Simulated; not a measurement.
# Single-point calculation of Rh (part 1 of 2)

The run: single-point calculation of Rh (slab, 16 atoms in the cell). Method and program: DFT PBE, scalar-relativistic, plane waves, PAW, no spin polarisation.

The structure derives from an entry of the Crystallography Open Database. It belongs to a series of runs on one base structure; here: the slab at its places in the relaxed adsorbed structure. Figures and captions count atoms from 1; the log counts them from 0 in places.

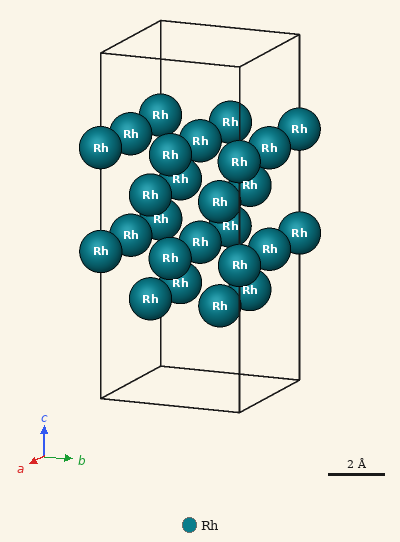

Figure 1. The structure as given in the input (spheres-only view of the cell of the calculation, with the vacuum cut short, seen slightly off an axis). An atom can appear more than once, as a periodic image.

## Summary

- outcome: converged
- electrons treated: 272
- free energy: −102437.1980 eV
- work function, top face: 5.09 eV
- work function, bottom face: 5.09 eV
- Fermi energy: 2.778 eV
- gap on the k-point mesh: none (metallic)
- work function (upper face): 5.09 eV
- largest force (length of the vector): 0.535 eV/Å
- hardware: 4 threads of Intel Xeon (Granite Rapids), 192 GiB of memory available, shared host
- wall time: 12 s (CPU time 47 s)
- peak memory: 2.6 GiB

## Input
```yaml
crystal:
  lattice:
    - [5.4163401145, 0.0, 0.0]
    - [0.0, 5.4163401145, 0.0]
    - [0.0, 0.0, 26.1827962362]
  atoms:
    - { symbol: Rh, position: [0.25, 0.25, 0.3055441416] }
    - { symbol: Rh, position: [0.25, 0.75, 0.3055441416] }
    - { symbol: Rh, position: [0.75, 0.25, 0.3055441416] }
    - { symbol: Rh, position: [0.75, 0.75, 0.3055441416] }
    - { symbol: Rh, position: [0.5, 0.5, 0.3786824494] }
    - { symbol: Rh, position: [0.5, 0.0, 0.3786824494] }
    - { symbol: Rh, position: [0.0, 0.5, 0.3786824494] }
    - { symbol: Rh, position: [0.0, 0.0, 0.3786824494] }
    - { symbol: Rh, position: [0.7530329564, 0.75, 0.4521979146] }
    - { symbol: Rh, position: [0.7499109939, 0.25, 0.4516372509] }
    - { symbol: Rh, position: [0.2469670436, 0.75, 0.4521979146] }
    - { symbol: Rh, position: [0.2500890061, 0.25, 0.4516372509] }
    - { symbol: Rh, position: [0.0, -0.0021351064, 0.5248244764] }
    - { symbol: Rh, position: [0.0, 0.5021351064, 0.5248244764] }
    - { symbol: Rh, position: [0.5, -0.0006676696, 0.5215475886] }
    - { symbol: Rh, position: [0.5, 0.5006676696, 0.5215475886] }
basis:
  ecutwfc: 420
kpoints:
  mp_grid: { grid: [4, 4, 1] }
hamiltonian:
  xc: pbe
scf:
  occupations: { method: gaussian, width: 0.1 }
output:
  forces: true
  eigenvalues: true
  write_density: true
  volumetric_format: npy
efield:
  axis: 3
  dipole_correction: true
  ramp_width: 0.04
```

Run as:
```bash
dft run input.yaml --threads 4 --pin off --max-ram 10240MiB --backend cpu --events-out ev --progress --plain --runs-dir out
```

## Log
```
Engine: dft, x86_64-unknown-linux-gnu
Pseudopotentials: kind: paw
Pseudopotential: Rh, paw, valence charge 17, recommended cutoff 420 eV (normal), Rh.paw
Functional definition: PBE
  parameter kappa = 0.804
  parameter beta = 0.06672455060314922
  exchange = pbe_x(kappa = kappa, mu = beta*pi^2/3)
  correlation = pbe_c(beta = beta)
Crystal: 16 atoms, lattice volume = 768.118 Å³
Basis set: ecut = 420 eV, 14947 PW (Γ), exchange–correlation on 80×80×360 points (8 copies of the dense FFT grid, shifted against one another)
Bands: 164, of which v1, the nominal top of the filled ones, is band 136 counted from 1 (135 counted from 0)
Symmetry: 4 space group operations
Space group: Pmm2 (ITA 25), of the structure as read, at distance tolerance 9.2e-5 Å
k-points: 9 of 16
Non-local potential: Rh, projectors of the file, l = 0: 3, l = 1: 2, l = 2: 2, l = 3: 1
PAW form: soft (Blöchl's): semilocal exchange-correlation on the pseudo side does not see the compensation charge
PAW one-centre angular grid: Rh, 590 points (default); XC on 64 Gauss nodes
Initial density: superposition of atomic densities (neutral atoms: chi_scale 0, normalization atom), corrected by the library's trained network
Initial wavefunctions: pseudopotential atomic-orbital guess
Functional: x = pbe(κ = 0.804, μ = 0.2195149727645171), c = pbe(β = 0.06672455060314922)
SCF iter   1: F=—  HF=-102437.243600 eV  |F-HF|=—  |Δ(HF+E_count)|=         —  Δρ=7.04e-3  dr2=1.07e0  ethr=1.77e-3  p=0.006 e·Å  D=1.43e-3 V/Å  ΔV_dip=-0.04 eV  dr2_dipole=1.85e-4  V_vac-E_F(+/−)=4.72/4.76 eV  ⟨swp⟩=7.3  Hψ=5829  notcnv=0  defer=33
efield: sawtooth ramp at fractional position 0.8952 (placed from the atoms, in the widest stretch of the axis that holds none; the zero of the levels goes with the place), width 0.0400; the density the first Hamiltonian is built on has a dipole p = 0.006 e·Å; the dipole correction subtracts the counter field D = 1.43e-3 V/Å, which shifts the + side's vacuum level by -0.04 eV against the − side's; the planar-averaged density in the ramp window peaks in size at 5.1e-6 e/Å³
preconditioner: auto → LDOS  [metal: Δε(μ)=0.012 eV  Ē_g=5.069 eV  σ=0.100 eV  W_gap=0.07  n_scr=138 (ndim 8)  ℏωp=16.1 eV  f_vac=0.646  D(μ)=28.57/eV (n_scr^D=208)  β→1.0]
SCF iter   2: F=—  HF=-102437.222938 eV  |F-HF|=—  |Δ(HF+E_count)|=   2.07e-2  Δρ=5.76e-3  dr2=2.47e-1  ethr=3.95e-4  p=0.002 e·Å  D=5.52e-4 V/Å  ΔV_dip=-0.01 eV  dr2_dipole=8.30e-5  V_vac-E_F(+/−)=5.05/5.06 eV  ⟨swp⟩=2.2  Hψ=2255  notcnv=0  defer=110
SCF iter   3: F=—  HF=-102437.202322 eV  |F-HF|=—  |Δ(HF+E_count)|=   2.06e-2  Δρ=1.80e-3  dr2=4.19e-2  ethr=9.09e-5  p=0.002 e·Å  D=4.97e-4 V/Å  ΔV_dip=-0.01 eV  dr2_dipole=2.61e-5  V_vac-E_F(+/−)=5.01/5.02 eV  ⟨swp⟩=2.0  Hψ=2086  notcnv=0  defer=110
SCF iter   4: F=—  HF=-102437.198948 eV  |F-HF|=—  |Δ(HF+E_count)|=   3.37e-3  Δρ=7.70e-4  dr2=4.43e-3  ethr=1.54e-5  p=0.001 e·Å  D=3.23e-4 V/Å  ΔV_dip=-0.01 eV  dr2_dipole=1.05e-5  V_vac-E_F(+/−)=5.05/5.06 eV  ⟨swp⟩=2.0  Hψ=1977  notcnv=0  defer=110
SCF iter   5: F=—  HF=-102437.198622 eV  |F-HF|=—  |Δ(HF+E_count)|=   3.26e-4  Δρ=1.40e-4  dr2=7.82e-4  ethr=1.63e-6  p=0.001 e·Å  D=2.33e-4 V/Å  ΔV_dip=-0.01 eV  dr2_dipole=7.69e-7  V_vac-E_F(+/−)=5.07/5.08 eV  ⟨swp⟩=2.1  Hψ=1971  notcnv=0  defer=110
SCF iter   6: F=—  HF=-102437.198731 eV  |F-HF|=—  |Δ(HF+E_count)|=   1.09e-4  Δρ=3.32e-5  dr2=2.92e-5  ethr=2.87e-7  p=0.001 e·Å  D=1.46e-4 V/Å  ΔV_dip=-0.00 eV  dr2_dipole=2.79e-7  V_vac-E_F(+/−)=5.08/5.09 eV  ⟨swp⟩=2.2  Hψ=1894  notcnv=0  defer=110
SCF iter   7: F=—  HF=-102437.198008 eV  |F-HF|=—  |Δ(HF+E_count)|=   7.24e-4  Δρ=2.05e-5  dr2=5.58e-6  ethr=1.07e-8  p=0.000 e·Å  D=1.16e-4 V/Å  ΔV_dip=-0.00 eV  dr2_dipole=3.41e-9  V_vac-E_F(+/−)=5.09/5.09 eV  ⟨swp⟩=2.1  Hψ=2134  notcnv=0  defer=93
SCF iter   8: F=—  HF=-102437.198009 eV  |F-HF|=—  |Δ(HF+E_count)|=   1.98e-6  Δρ=8.71e-6  dr2=6.44e-7  ethr=2.05e-9  p=0.000 e·Å  D=9.46e-5 V/Å  ΔV_dip=-0.00 eV  dr2_dipole=7.01e-10  V_vac-E_F(+/−)=5.09/5.09 eV  ⟨swp⟩=2.2  Hψ=1980  notcnv=0  defer=93
SCF iter   9: F=-102437.198011 eV  HF=-102437.198011 eV  |F-HF|=9.87e-8  |Δ(HF+E_count)|=   1.37e-6  Δρ=2.37e-6  dr2=4.86e-8  ethr=3.68e-11  p=0.000 e·Å  D=9.26e-5 V/Å  ΔV_dip=-0.00 eV  dr2_dipole=1.94e-9  V_vac-E_F(+/−)=5.09/5.09 eV  ⟨swp⟩=24.3  Hψ=7254  notcnv=0
SCF 1 converged in 9 iterations: F = -102437.198011 eV  dr2 = 4.86e-8
  greatest PAW one-centre occupation: 1.000 electrons in one spin orbital (limit 2), on the Rh atom at site 10 (counted from 0), in its partial waves of l = 0
```

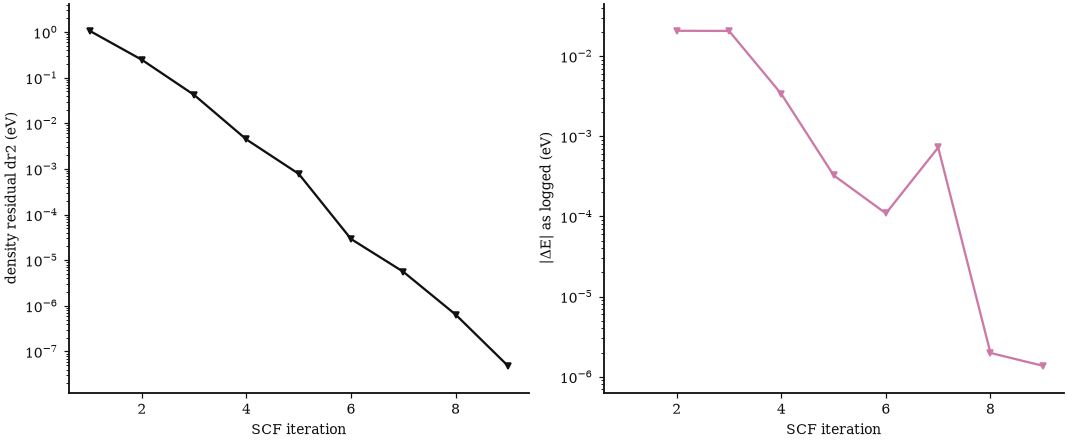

Figure 2. Convergence of the self-consistent field: density residual dr2 and size of the energy change against the SCF iteration. The residual falls at every step.

```
SCF converged after 9 iterations
Free energy (F): -102437.198011 eV
Harris-Foulkes:  -102437.198011 eV  (|F-HF|=9.87e-8)
Internal energy: -102437.046328 eV  (E = F + TS)
E sigma→0 (E₀):  -102437.122169 eV
Entropy (-TS):   -0.151683 eV (-9.480 meV/atom)
Fermi energy:    2.778486 eV
Dipole field:    D = 0.000123 V/Å  (p = 0.000522 e·Å, saw-weighted, corrected)
Work function:   Φ+ = 5.0908 eV   Φ− = 5.0941 eV
Levels:          The Fermi level and band energies are counted from a zero that moves with the ramp; work functions are not
--- Per-component energies (eV) ---
  E_band       = -6586.400503
  E_kinetic    = 9149.753529
  E_local      = -534743.309482  (includes V_loc(G=0)·N_el)
  E_nonlocal   = 5691.434798
  E_hartree    = 261047.402633
  E_xc         = -3532.021180
  E_vxc        = -4431.496832  (∫ρ·V_xc dr)
  E_paw        = -57396.847229  (= ΣΔE_a)
  E_vpaw       = -4347.576190  (= ΣTr[D̂ρ^β])
  E_aug_tail   = 0.013870  (compensation charges beyond the density's cutoff)
  E_efield     = 0.000000  (sawtooth field / dipole correction)
  E_vefield    = 0.000308  (∫n·V_field dr)
  E_ewald      = 217346.526733
  E_smearing   = -0.151683  (= −TS)
  E_closure    = -0.000000  (closes the sum)
  Σ components = -102437.198011   (vs F -102437.198011, Δ=0.00e0)
--- Forces (eV/Å), atoms counted from 1 ---
  atom   1  Rh    -0.00177843     0.00000000     0.47485745
  atom   2  Rh     0.00328862     0.00000000     0.46938752
  atom   3  Rh     0.00177843     0.00000000     0.47485745
  atom   4  Rh    -0.00328862     0.00000000     0.46938752
  atom   5  Rh     0.00000000     0.04737556    -0.43567799
  atom   6  Rh     0.00000000    -0.04737556    -0.43567799
  atom   7  Rh     0.00000000     0.01414627    -0.53452005
  atom   8  Rh     0.00000000    -0.01414627    -0.53452005
  atom   9  Rh    -0.06553298     0.00000000     0.03934027
  atom  10  Rh     0.15922948     0.00000000     0.24102264
  atom  11  Rh     0.06553298     0.00000000     0.03934027
  atom  12  Rh    -0.15922948     0.00000000     0.24102264
  atom  13  Rh     0.00000000     0.14238558    -0.40069014
  atom  14  Rh     0.00000000    -0.14238558    -0.40069014
  atom  15  Rh     0.00000000     0.06858912     0.14622722
  atom  16  Rh     0.00000000    -0.06858912     0.14622722
  max |Σ_I F_I| component: 1.06e-4 eV/Å
--- Band table (eV; the first three rows and the last of 9) ---
  k-point 0: bands = ["-76.0860", "-76.0342", "-76.0328", "-75.9977", "-75.9947", "-75.9741", "-75.9740", "-75.9402", "-75.4004", "-75.3678", "-75.3318", "-75.3169", "-75.2988", "-75.2987", "-75.2829", "-75.2646", "-44.2031", "-44.1980", "-44.1703", "-44.1606", "-44.1600", "-44.1501", "-44.1165", "-43.9602", "-43.9597", "-43.8948", "-43.8837", "-43.8794", "-43.8507", "-43.8505", "-43.8303", "-43.8091", "-43.7961", "-43.7943", "-43.7205", "-43.7185", "-43.6607", "-43.6583", "-43.6575", "-43.6534",
      "-43.4748", "-43.4437", "-43.4391", "-43.4105", "-43.4100", "-43.4040", "-43.3979", "-43.3972", "-43.1614", "-43.1442", "-43.1290", "-43.1247", "-43.1026", "-43.0868", "-43.0864", "-43.0818", "-43.0758", "-43.0736", "-43.0626", "-43.0625", "-43.0567", "-43.0537", "-43.0536", "-43.0383", "-4.3550", "-3.0908", "-2.9327", "-2.8680", "-2.7476", "-2.7385", "-2.7301", "-2.7131", "-2.6852", "-2.5627", "-2.5157", "-2.5098", "-2.0782", "-1.8547", "-1.7683", "-1.7025",
      "-1.4827", "-1.4824", "-1.4617", "-1.4609", "-1.1228", "-1.1176", "-0.8304", "-0.4568", "-0.4525", "-0.4506", "-0.4476", "-0.2978", "-0.1018", "-0.1004", "-0.0756", "-0.0709", "0.0212", "0.0390", "0.0696", "0.0725", "0.1591", "0.1744", "0.6358", "0.6416", "0.6804", "0.6821", "0.8254", "0.8269", "1.0311", "1.0311", "1.0790", "1.0865", "1.2194", "1.2658", "1.2735", "1.5962", "1.7653", "1.9762", "2.2249", "2.2398",
      "2.4907", "2.5030", "2.5044", "2.5116", "2.5193", "2.5272", "2.5450", "2.5569", "2.5607", "2.6428", "2.6497", "2.8249", "2.8276", "3.0595", "3.0609", "3.1891", "3.2245", "3.2261", "3.2300", "3.2332", "3.3841", "3.5035", "3.5109", "3.6448", "3.7073", "3.7698", "4.1985", "4.2555", "4.6732", "4.6810", "4.6823", "4.6842", "5.3327", "5.5944", "5.5960", "5.6245", "5.6247", "7.2932", "7.2937", "7.7844",
      "7.8388", "8.4482", "8.4510", "8.4697"]
```
